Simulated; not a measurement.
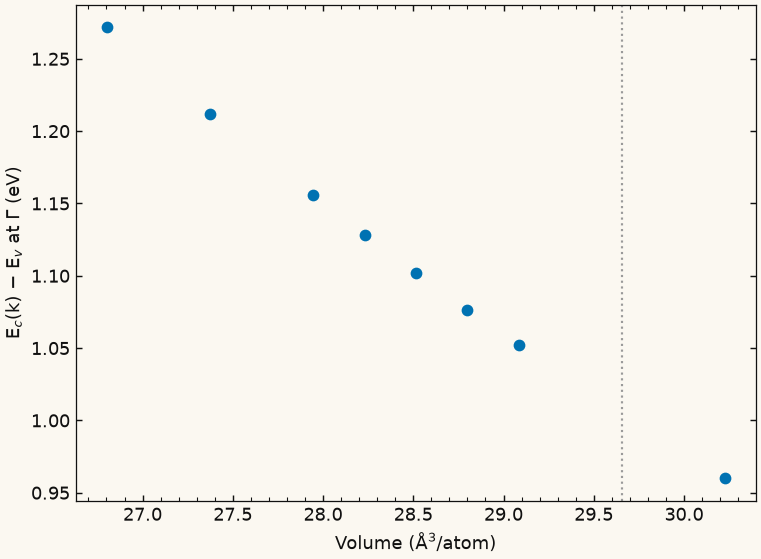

Lowest conduction level at Γ, counted from the valence-band top at Γ. One run is left out (dotted line).

System: wurtzite CuI, space group P6_3mc (No. 186), 4 atoms in the cell. The cell is scaled at fixed shape and fractional positions. At 28.51 Å³/atom, a = 4.310 Å, c = 7.090 Å (hexagonal axes). Method: PBE, built-in PAW set, no spin polarisation, no spin-orbit coupling, 11×11×6 k mesh, 420 eV cutoff, Fermi-Dirac smearing of 0.03 eV.

```csv
volume,Γ (eV),pressure (GPa)
26.80 Å³/atom,1.27,2.2
27.37 Å³/atom,1.21,1.2
27.94 Å³/atom,1.16,0.4
28.23 Å³/atom,1.13,0.0
28.51 Å³/atom,1.10,−0.4
28.80 Å³/atom,1.08,−0.8
29.09 Å³/atom,1.05,−1.1
30.23 Å³/atom,0.96,−2.2
```

**What does the missing run, at 29.66 Å³/atom, give?**

A fit through the other points against the logarithm of the volume gives 1.00 eV at Γ (a straight line). The run itself gives 1.00 eV, within 0.01 eV of the estimate.

**What is the deformation potential dE/d ln V?**

A straight line against ln V has a slope of −2.6 eV at Γ.

Spin-orbit coupling is left out, which matters for I. LDA, GGA and most meta-GGA functionals understate gaps. The usual form of CuI is zincblende.

Run times: 9 timed runs behind this (inputs of 4 atoms) needed 15 to 83 s of wall time each (median 34 s), on one thread of various Arm Neoverse and Intel Xeon processors. Launch command: `dft run input.yaml --threads 1 --pin off --max-ram 4096MiB --backend cpu --events-out ev --progress --plain --runs-dir out`. The hosts were shared, so the times are rough. The program was a development build.
